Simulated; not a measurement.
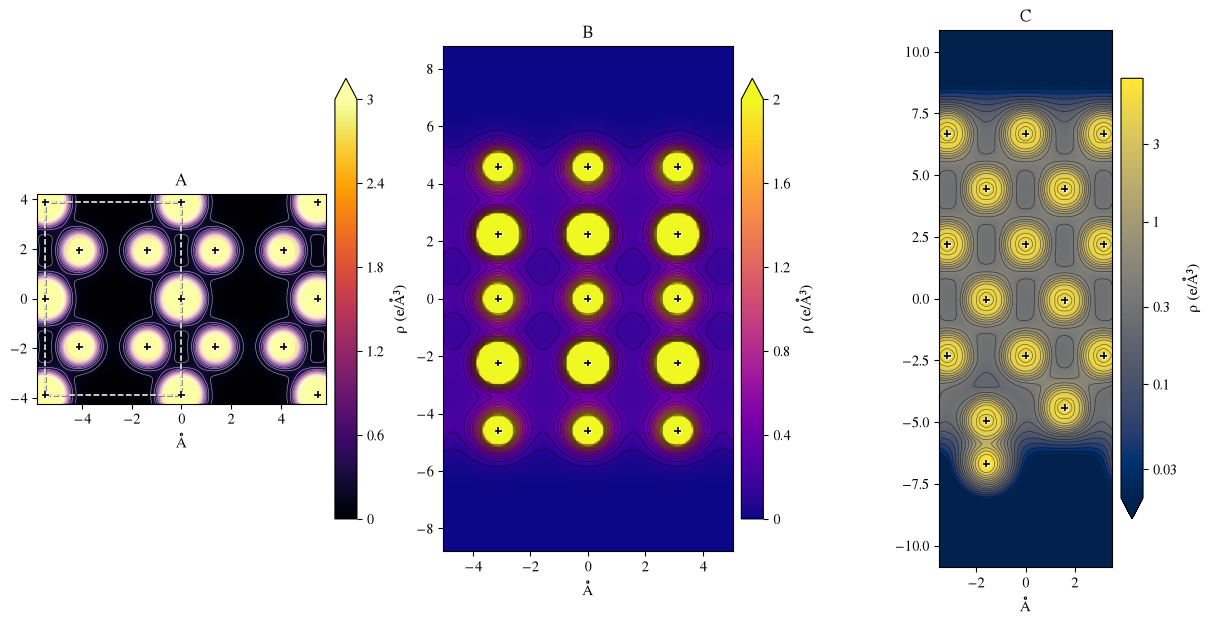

The valence electron density of 3 systems, each on a plane through atoms (crosses mark nuclei in the plane).

These are results of DFT PBE, scalar-relativistic, plane waves, PAW, not measurements.

System 1: CdF2, the (101) plane of the conventional cell. Space group Fm-3m.

System 2: TaN (slab), the (010) plane of the calculation cell, a cut from vacuum to vacuum. 

```xyz
10
Lattice="3.1254 0.0000 0.0000 0.0000 3.1254 0.0000 0.0000 0.0000 24.6800" Properties=species:S:1:pos:R:3 pbc="T T T"
Ta    0.0000    0.0000    8.1126
N     1.5627    1.5627    7.7493
Ta    1.5627    1.5627   10.0981
N     0.0000    0.0000   10.1768
Ta    0.0000    0.0000   12.3400
N     1.5627    1.5627   12.3400
Ta    1.5627    1.5627   14.5819
N     0.0000    0.0000   14.5032
Ta    0.0000    0.0000   16.5674
N     1.5627    1.5627   16.9307
```

System 3: W24O (slab), the (11̄0) plane of the calculation cell with its axes reversed, a cut from vacuum to vacuum. Relaxed with some atoms or directions held in place (force components of up to 0.7 eV/Å remain).

```
W O
1.0
    -3.16500   -4.47599    0.00000
    -3.16500    4.47599    0.00000
     0.00000    0.00000  -32.42796
W O
24 1
Direct
  0.00000 0.00000 0.84581
  0.00000 0.50000 0.84581
  0.50000 0.00000 0.84581
  0.50000 0.50000 0.84581
  0.75000 0.75000 0.77680
  0.75000 0.25000 0.77680
  0.25000 0.75000 0.77680
  0.25000 0.25000 0.77680
  0.00000 0.00000 0.70778
  0.00000 0.50000 0.70778
  0.50000 0.00000 0.70778
  0.50000 0.50000 0.70778
  0.75000 0.75000 0.63871
  0.75000 0.25000 0.63823
  0.25000 0.75000 0.63823
  0.25000 0.25000 0.63755
  0.00008 0.00008 0.56872
  0.99398 0.50602 0.56788
  0.50602 0.99398 0.56788
  0.49992 0.49992 0.56872
  0.75000 0.75000 0.48729
  0.75000 0.25000 0.50157
  0.25000 0.75000 0.50157
  0.25000 0.25000 0.50361
  0.75000 0.75000 0.43394
```

Question: Match each panel to its system.

Answer: Panel A is system 1, CdF2: the plane holds Cd and F. Cd–F (2.37 Å): the density is about 0.29 e/Å³ at the midpoint. Panel B is system 2, TaN: the plane holds N and Ta. Panel C is system 3, W24O: the plane holds W and O. W–O (1.73 Å): ρ is about 1.9 e/Å³ halfway.

Wall-clock times: PBE cell relaxation (3 atoms), 1.6 s on 4 threads of AMD EPYC 9R45 (Zen 5); PBE relaxation (2 runs, 10 to 25 atoms), 24 s to 5.4 min each on 4 to 8 threads of Intel Xeon Platinum 8488C (Sapphire Rapids). Launch command of the longest: `dft run input.yaml --threads 4 --pin off --max-ram 8192MiB --backend cpu --events-out ev --progress --plain --runs-dir out`. Each time covers all that its run computed. The hosts were shared with other jobs. The program was a development build.
